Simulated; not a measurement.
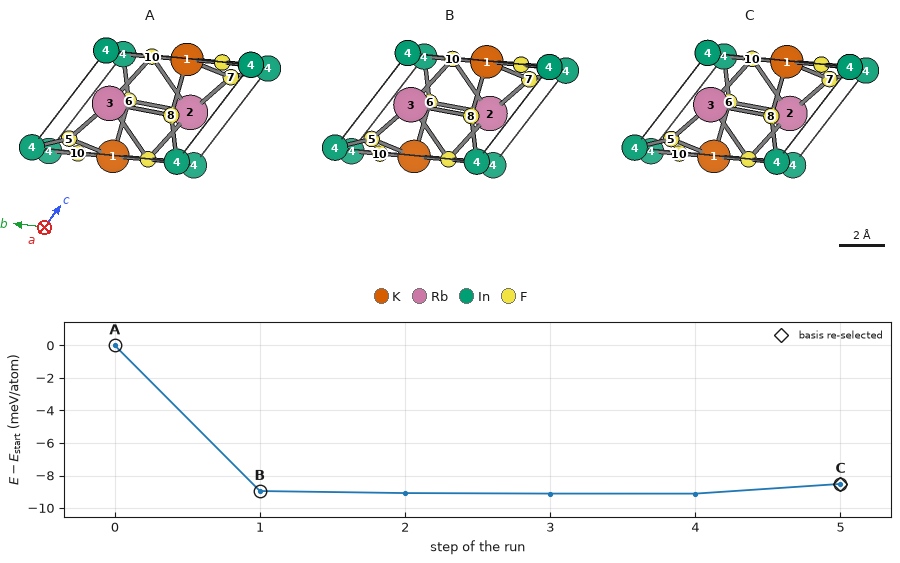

Frames of a relaxation of crystalline KRb$_{2}$InF$_{6}$ (built on the measured structure type), marked on the history of the run. A ball-and-stick model of the cell of the calculation, seen from a free direction.

All numbers below come from an electronic-structure code, DFT, r2SCAN, plane waves, PAW.

Input
```yaml
crystal:
  lattice:
    - [-3.2444945537, 3.2444945537, 4.7017420731]
    - [3.2444945537, -3.2444945537, 4.7017420731]
    - [3.2444945537, 3.2444945537, -4.7017420731]
  atoms:
    - { symbol: K, position: [0.5, 0.5, 0.0] }
    - { symbol: Rb, position: [0.75, 0.25, 0.5] }
    - { symbol: Rb, position: [0.25, 0.75, 0.5] }
    - { symbol: In, position: [0.0, 0.0, 0.0] }
    - { symbol: F, position: [0.2835706919, 0.8406580813, 0.1242287732] }
    - { symbol: F, position: [0.8406580813, 0.7164293081, 0.5570873894] }
    - { symbol: F, position: [0.7164293081, 0.1593419187, 0.8757712268] }
    - { symbol: F, position: [0.1593419187, 0.2835706919, 0.4429126106] }
    - { symbol: F, position: [0.2248230838, 0.2248230838, 0.0] }
    - { symbol: F, position: [0.7751769162, 0.7751769162, 0.0] }
kpoints:
  mp_grid: { grid: [6, 6, 6] }
hamiltonian:
  xc: r2scan
scf:
  occupations: { method: fermi_dirac, width: 0.02 }
relax:
  f_tol: 0.005
  cell: {}
```

Launched with:
```bash
dft run input.yaml --threads 2 --pin off --max-ram 18432MiB --backend cpu --events-out ev --progress --plain --runs-dir out
```

What happens along the run?

The largest moves relative to the cell, 0.013 Å, are those of F5, F6, F7 and F8. F8 goes roughly along [1 2 3]. Rb and In and K stay in place. Cell: a = b = c 6.570 → 6.449 Å (−1.8 %), α 120.8° → 121.0°, β 120.8° → 121.0°, γ 88.6° → 88.2°. Volume −5.7 %. Some distances before and after: Rb2–F10 3.253 → 3.183 Å, K1–F5 2.619 → 2.551 Å, Rb2–F5 2.927 → 2.873 Å, K1–F10 2.588 → 2.545 Å. The space group stays I4/m (No. 87). After 4 accepted moves (5 points after the start) the energy has fallen by 8.5 meV per atom. The largest force component goes from 0.28 to 0.00058 eV/Å. Pressure: −2.52 GPa at the start and 0.02 GPa at the end. The SCF was repeated once at an unchanged geometry on a basis and grid sized afresh for the cell, which shifted the energy by 0.6 meV per atom at most. Energy changes below include the shifts from bases selected anew. From step 0 to 1: F atoms move most (0.02 Å), volume −6.3 %, energy −9.0 meV per atom. From step 1 to 5: volume +0.6 %, energy +0.4 meV per atom.

| step | E − E(0), meV/atom | largest force component, eV/Å | pressure, GPa | volume, Å³/atom | note |
| --- | --- | --- | --- | --- | --- |
| 0 | 0.00 | 0.2828 | -2.52 | 19.798 |  |
| 1 | -8.95 | 0.0660 | 0.10 | 18.544 |  |
| 2 | -9.08 | 0.0332 | 0.00 | 18.691 |  |
| 3 | -9.11 | 0.0053 | 0.00 | 18.666 |  |
| 4 | -9.11 | 0.0004 | 0.00 | 18.663 |  |
| 5 | -8.52 | 0.0006 | 0.02 | 18.663 | same geometry, new basis |

The r2SCAN relaxation behind this (10 atoms in its input) took 58 s of wall time on 2 threads of AMD EPYC 7R13 (Zen 3), with a peak memory of 1.3 GiB. The host was shared, so the time is rough. The program was a development build.
